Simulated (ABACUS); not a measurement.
**A series of single points on MoSi₂**

System: MoSi₂ (3 atoms in the cell).
Method: Kohn-Sham DFT of a periodic cell, PBE, PseudoDojo NC SR 0.4.1 PBE standard, no spin polarisation (ABACUS 3.10.1).

The 7 runs differ only in the geometry, by an even scaling of the cell at fixed fractional positions. The structure derives from an entry of the Crystallography Open Database.

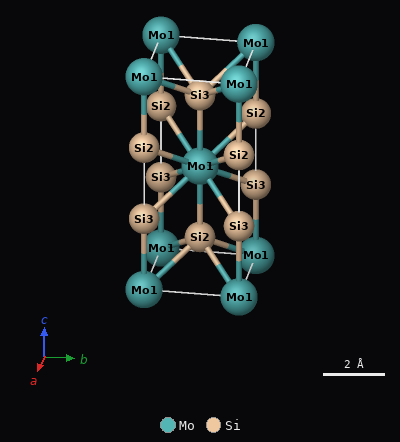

Figure 1. The structure of run 4 (ball-and-stick view of the cell 2 times as large as that of the calculation, set on its symmetry axes, seen at an oblique angle; atoms are numbered from 1 in the order of the input).

### Input file of run 4
```
INPUT_PARAMETERS
suffix              Si2Mo
calculation         scf
basis_type          lcao
pseudo_dir          ./
orbital_dir         ./
symmetry            1
dft_functional      pbe
ecutwfc             100
pseudo_rcut         10
nspin               1
nbands              15
ks_solver           genelpa
smearing_method     fd
smearing_sigma      0.00367493
scf_thr             1e-07
scf_nmax            100
mixing_type         broyden
mixing_beta         0.7
cal_force           1
cal_stress          1
out_mul             1
out_chg             1
out_pot             2
out_elf             1
```

### File STRU of run 4
```
ATOMIC_SPECIES
Mo 95.9500 Mo.upf
Si 28.0850 Si.upf

NUMERICAL_ORBITAL
Mo_confined-atom_7au_3s2p2d1f.orb
Si_confined-atom_7au_2s2p1d.orb

LATTICE_CONSTANT
1.8897261246

LATTICE_VECTORS
-1.6000000000 1.6000000000 3.9305000000
1.6000000000 -1.6000000000 3.9305000000
1.6000000000 1.6000000000 -3.9305000000

ATOMIC_POSITIONS
Direct

Mo
0.0
1
0.0000000000 0.0000000000 0.0000000000 1 1 1

Si
0.0
2
0.6670000000 0.6670000000 0.0000000000 1 1 1
0.3330000000 0.3330000000 0.0000000000 1 1 1
```

### File KPT of run 4
```
K_POINTS
0
Gamma
12 12 12 0 0 0
```

Command:
```bash
OMP_NUM_THREADS=1 mpirun -np 4 abacus > log
```

Run 6 differs from it as follows:
```diff
-out_chg             1
-out_pot             2
-out_elf             1
--1.6000000000 1.6000000000 3.9305000000
-1.6000000000 -1.6000000000 3.9305000000
-1.6000000000 1.6000000000 -3.9305000000
+-1.6210550461 1.6210550461 3.9822230367
+1.6210550461 -1.6210550461 3.9822230367
+1.6210550461 1.6210550461 -3.9822230367
```

### Results, with one run withheld

```tsv
run	volume per atom (Å³)	free energy per atom, from the lowest run given (meV)	pressure (GPa)
1	12.611	54.24	18.53
2	12.879	28.05	12.85
3	13.148	10.87	7.75
4	13.416	1.82	3.17
5	13.684	0.00	−0.95
6	13.953	?	?
7	14.221	15.32	−7.93
```

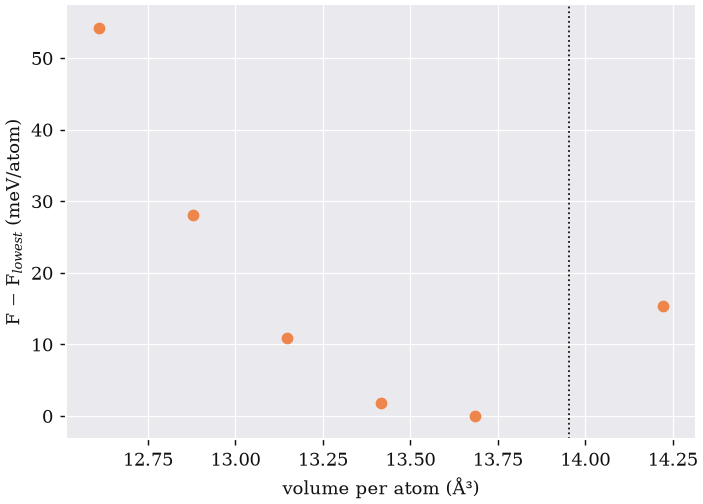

Figure 2. Free energy per atom of the runs given; the dotted line marks run 6.

Estimate the energy of run 6 from the others.

A cubic polynomial in V^(−2/3) (the Birch–Murnaghan form), fitted to the 6 runs given, misses them by at most 0.02 meV per atom. With x = V^(−2/3) − 0.17806 Å⁻², it reads F = 4.5053 + 3448.7 x + 6.3737e+05 x² + 8.5854e+05 x³ (meV per atom). At run 6 it gives 4.75 meV per atom, and the run itself gives 4.73. The slope of the fit gives a pressure −dF/dV of −4.64 GPa there, and the run prints −4.63 GPa. The fit has its minimum at 13.620 Å³ per atom, where V d²F/dV² gives 203 GPa. Cell shape and fractional positions are held, so this is the stiffness under even scaling; the relaxed bulk modulus wasn't computed.

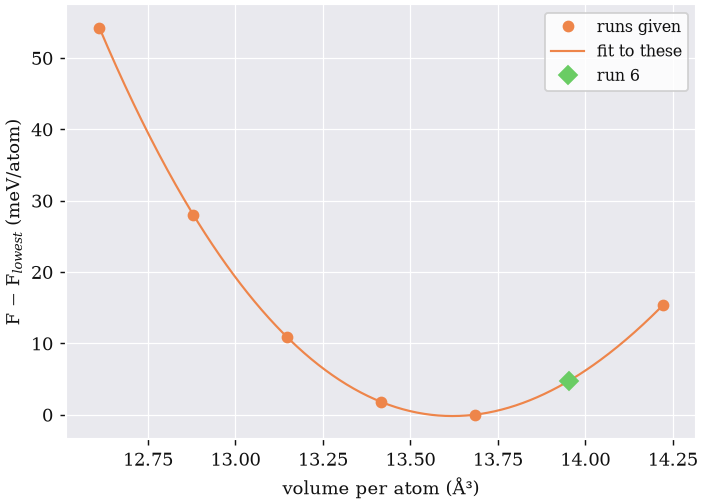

Figure 3. The fit and the withheld run.

### Some lines of the output (run 6)
```
[...]
 E_Fermi        1.1829300227         16.0945886441
 E_Fermi        1.0654848192         14.4966646737
 E_Fermi        1.1486225244         15.6278111826
 E_Fermi        1.1299640347         15.3739494076
 E_Fermi        1.1321341936         15.4034759332
 E_Fermi        1.1321868819         15.4041927941
 E_Fermi        1.1321657914         15.4039058436
 E_Fermi        1.1321678375         15.4039336827
 E_KS(sigma->0) -157.5673491432      -2143.8137671036
 E_Fermi        1.1321661589         15.4039108440
 final etot is -2143.8150209 eV
 EFERMI = 15.403910844 eV
 TOTAL-PRESSURE: -46.319237 KBAR
 !FINAL_ETOT_IS -2143.8150208779838977 eV
```

Notes: Points of doubt noted for this run: home made orbitals.

Wall times with 3 atoms in the input: PBE equation of state (6 runs), 15 to 16 s each; PBE single point, 17 s. They ran on 4 MPI ranks of AMD EPYC 7B13 (Zen 3). Each time covers all that its run computed. The hosts were shared with other jobs, which can slow a run.
